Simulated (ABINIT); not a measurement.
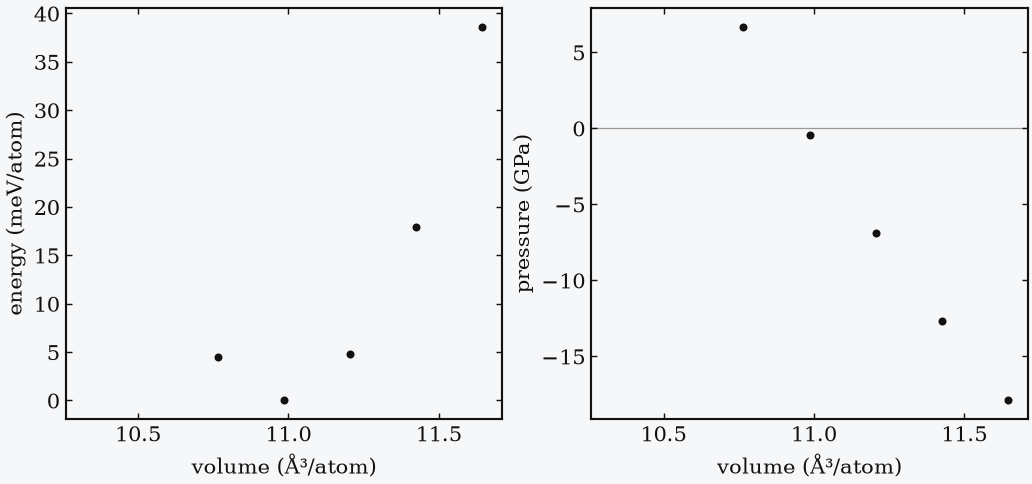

Plotted: energy and pressure against volume for TaC, space group Fm-3m (No. 225).

Cell as given: a = 3.144 Å, b = 3.144 Å, c = 3.144 Å, α = 60.00°, β = 60.00°, γ = 60.00°; 2 atoms.

How it was computed, with ABINIT 10.8.3: plane-wave DFT, no spin polarisation; energies at scaled volumes of the given cell, shape and fractions fixed, counted from the fit's minimum, third-order Birch-Murnaghan fit. Level: PBE with D3(BJ).

- k mesh: 10×10×10
- occupations: Fermi–Dirac
- smearing width: 0.05 eV
- potentials: JTH PAW PBE v2.0
- wave cutoff: 517 eV
- program settings: ecut fine grid 1034.03 eV

The points at volume 10.33 Å³/atom and 10.55 Å³/atom are left out of the plot. What values does the calculation give there?

```json
{"volume (Å³/atom)": "10.33", "energy (meV/atom)": "45.75", "pressure (GPa)": "23.39"}
{"volume (Å³/atom)": "10.55", "energy (meV/atom)": "19.40", "pressure (GPa)": "14.57"}
```

Note: pressures at fixed basis lie under the slope of the energies.

Run time: the PBE+D3(BJ) equation of state behind this (2 atoms in its input) needed 57 s on one thread of Arm Neoverse V2. Launch command: `abinit run.abi > log 2>&1`. The host was shared, so the time is rough.
